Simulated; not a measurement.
Input structure:

```
CELL_PARAMETERS angstrom
3.77999 0.00000 0.00000
0.00000 3.87449 0.00000
0.00000 0.00000 3.77999
ATOMIC_POSITIONS crystal
Rh 0.00000 0.00000 0.00000
Rh 0.50000 0.50000 0.00000
Rh 0.50000 0.00000 0.50000
Rh 0.00000 0.50000 0.50000
```

Give a crystallographic description of this input.

Answer. The element is rhodium. Strictly the space group is I4/mmm (No. 139, within 0.01 Å). It is a distorted form of a face-centred cubic structure, space group Fm-3m (No. 225) within 0.25 Å: face-centred cubic (Cu type). The cell holds four atoms. Rh is linked to twelve Rh in a cuboctahedral arrangement at 2.67 to 2.71 Å. The bonds build a three-dimensional framework.

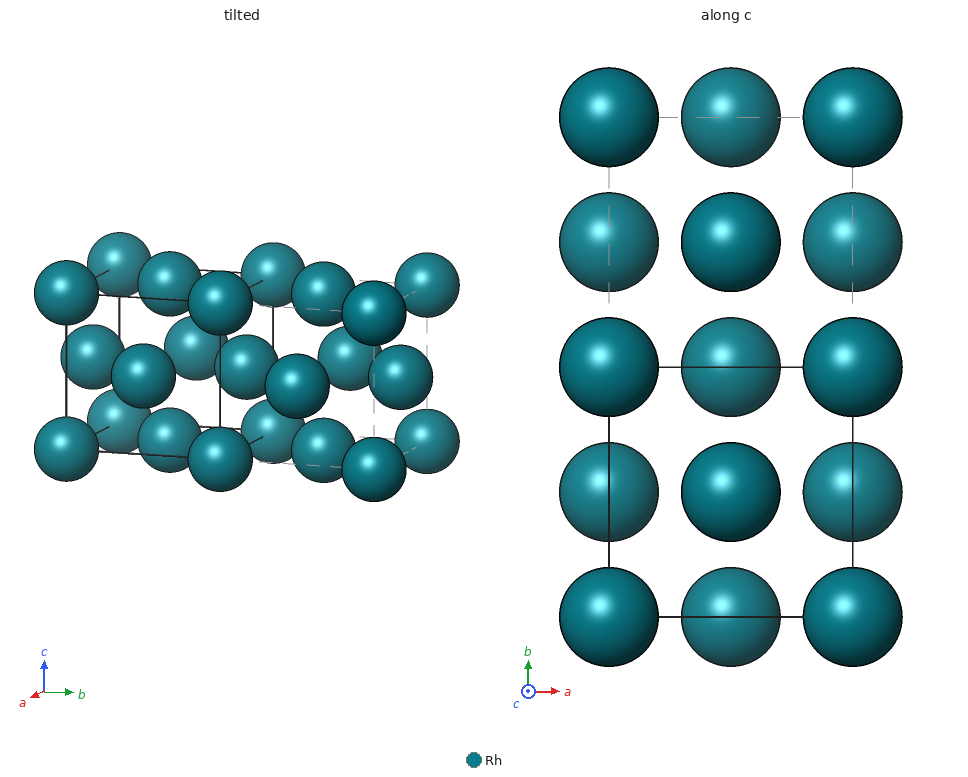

The figure gives a spheres-only picture of the atoms, viewed slightly off an axis and along the c axis. A 1×2×1 array of cells is drawn; the drawn cell (a repeat of the simulation cell) has the solid edges.

The model was built from a structure as deposited in the Crystallography Open Database. The cell was then strained or its atoms displaced on purpose. A calculation with the program used it as input.

At this level of theory the run's own cell isn't at rest (stretched, at -7 GPa), so its distances can differ from those at equilibrium, the more so the softer the solid.

Timing: the PBEsol single point behind this needed 42 s on one thread of Intel Xeon at 2.5 GHz (Skylake/Cascade Lake), with a peak memory of 0.58 GiB. The command was `dft run input.yaml --threads 1 --pin off --max-ram 2560MiB --backend cpu --events-out ev --progress --plain --runs-dir out`. The host was shared, so the time is rough. The program was a development build.
